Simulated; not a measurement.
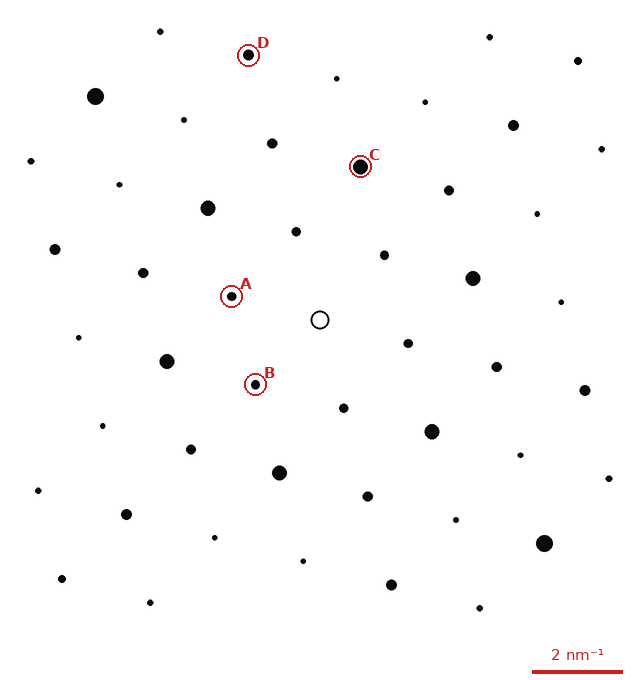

The pattern is a kinematic simulation for 100 kV electrons (no multiple scattering; isotropic B = 0.5 Å²). The zone axis points towards the electron source and the pattern is seen from the source side.

K₂TiF₆, space group P-3m1 (No. 164), a = 5.648 Å, c = 4.602 Å (hexagonal axes). Structure: coordinates from a relaxation (final pressure about 3.6 GPa) with DFT, PAW plane waves, pbe+U.

Spot A is indexed -1 0 0 and spot B 0 -1 0.

Q: Index the other marked spots.

A: C = A − 2B = -1 2 0 (d = 2.824 Å). D = 3A − 3B = -3 3 0 (d = 1.630 Å).

Q: Which zone axis is this?

A: The cross product of A and B is parallel to [001]; every spot obeys hu + kv + lw = 0.

Q: What are the spacings of A and B and the angle between them?

A: d(A) = 4.891 Å, d(B) = 4.891 Å, and the angle is 60.0°.

The run behind this (9 atoms in its input) took 28 s on 2 threads of AMD EPYC 9R45 (Zen 5). The host was shared, so the time is rough. The program was a development build.
